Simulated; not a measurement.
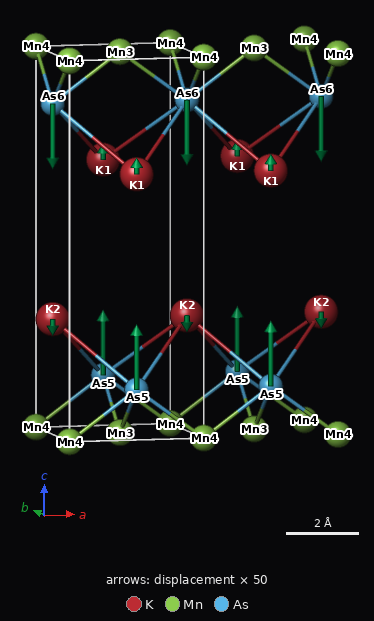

This is a relaxation of solid KMnAs (set up in P4/nmm). The starting structure is drawn; green arrows show the displacements (the part carried along by the change of the cell is left out), magnified 50 times.

Style: ball-and-stick. Shown: the cell of the calculation, repeated 2 × 1 × 1 with one cell outlined, slightly off an axis.

Case: relaxed again under DFT LDA, scalar-relativistic, plane waves, PAW.

Level of theory: DFT LDA, scalar-relativistic, plane waves, PAW. (plane-wave cutoff 420 eV; k-point mesh 8 × 8 × 6; occupations gaussian; smearing width 0.1 eV; collinear spin; cell and atoms relaxed; force threshold 0.005 eV/Å; at most 50 steps)

Q: Atoms of which element are displaced furthest, and by how much?

A: Arsenic: up to 0.037 Å, against 0.010 Å for potassium.

Q: Describe the change and its energy.

A: Over 4 accepted moves (5 points after the start) the energy falls by 46.0 meV per atom. The largest force component goes from 0.74 to 0.0015 eV/Å. Pressure: −4.82 GPa at the start and −0.01 GPa at the end. The SCF was repeated once at an unchanged geometry on a basis and grid sized afresh for the cell, which shifted the energy by 0.3 meV per atom at most. The largest moves relative to the cell, 0.037 Å, are those of As5 and As6. As5 goes along +c. By element the largest moves are As 0.037 Å, K 0.010 Å. Mn stays in place. The drawn cell changes as follows: a = b 3.896 → 3.721 Å (−4.5 %), c 10.793 → 10.573 Å (−2.0 %); the volume changes by −10.7 %. Among the contacts that change: K1–As6 3.317 → 3.167 Å, Mn3–Mn4 2.755 → 2.631 Å, Mn3–As5 2.411 → 2.346 Å. Bond angles that change, for instance: As5–Mn3–As5 107.8° → 104.9°. The space group stays P4/nmm (No. 129).

Time and hardware: the LDA cell relaxation behind this (6 atoms in its input) took 3.8 min (wall time) on 2 threads of Arm Neoverse V2, with a peak memory of 0.91 GiB. Launch command: `dft run input.yaml --threads 2 --pin off --max-ram 5120MiB --backend cpu --events-out ev --progress --plain --runs-dir out`. The host was shared, so the time is rough. The program was a development build.
